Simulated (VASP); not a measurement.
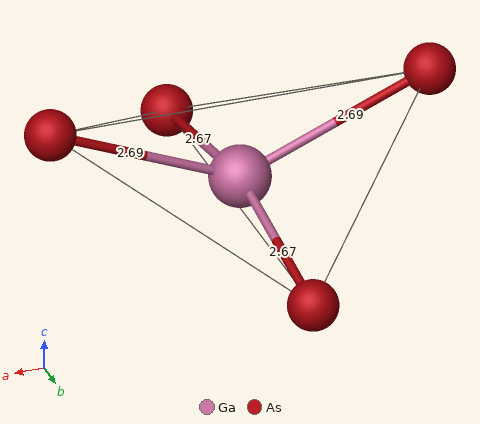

The GaAs4 unit about Ga in GaAs. Origin: a cell listed in the Materials Project, as set up for an electronic-structure calculation.

GaAs, space group Imm2 (No. 44), a = 4.956 Å, b = 5.263 Å, c = 2.970 Å, α = 90.00°, β = 90.00°, γ = 90.00°

| site | Wyckoff | x | y | z |
| --- | --- | --- | --- | --- |
| As | 2a | 0.0000 | 0.0000 | 0.9524 |
| Ga | 2b | 0.0000 | 0.5000 | 0.1021 |

**Give the distortion indices.**

It is closest to the see-saw.

| measure | value |
| --- | --- |
| mean bond length | 2.678 Å |
| bond-length distortion index (Baur) | 0.003 |
| effective coordination number (Hoppe) | 4.00 |
| shape measure against the see-saw | 4.13 |
| shape measure against the square plane | 8.09 |
| centre off the ligands' centroid by | 0.30 Å |
| polyhedral volume | 6.46 Å³ |
| τ4 | 0.46 |

The PBE single point behind this (2 atoms in its input) needed 91 s of wall time on one MPI rank of Intel Xeon Platinum 8488C (Sapphire Rapids). Command: `mpirun -np 1 vasp_std > vasp.out`. The host was shared with other jobs, which can slow a run.
